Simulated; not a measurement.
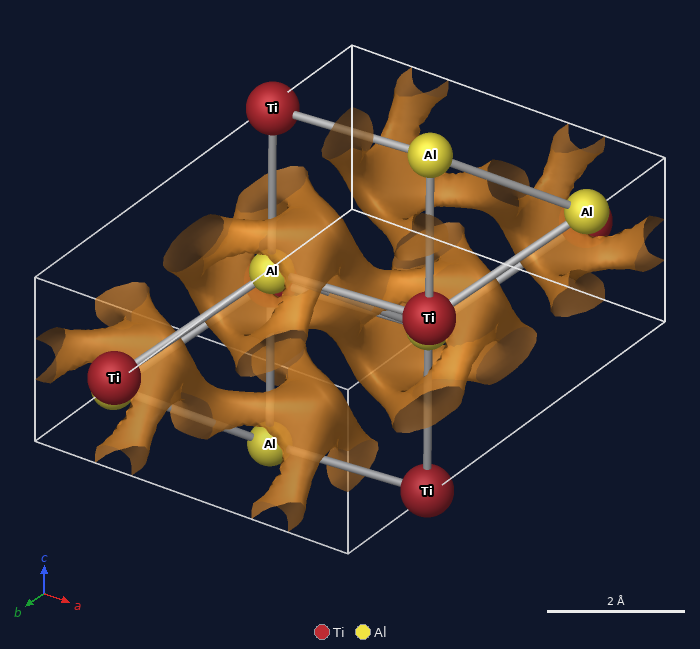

The picture shows: TiAl. Isosurface of the ELF at 0.65 (orange), seen at an oblique angle. Core shells and regions of very low density are left out. Sticks mark near contacts.

Space group Cmme; not relaxed (largest force 0.4 eV/Å); computed without spin polarisation.

Level of theory: DFT PBEsol, scalar-relativistic, plane waves, PAW.

In a PAW calculation such maps are meaningful between the atoms, not at the nuclei.

Question: Identify the bonds, lone pairs and shells in this picture.

Answer: The ELF exceeds this value in sheets that run through the cell in two directions, counted in one cell of 8 atoms. Any copies at cell faces, edges or corners count once.

Values along some short contacts:
Ti–Al (2.78 Å): the ELF is about 0.35 at the midpoint. Al–Al (2.80 Å): the ELF peaks at about 0.70 between the atoms.

Run time: the PBEsol single point behind this (4 atoms in its input) took 36 s (wall time) on 2 threads of Intel Xeon Platinum 8259CL (Skylake/Cascade Lake), with a peak memory of 0.91 GiB. The host was shared with other jobs. The program was a development build.
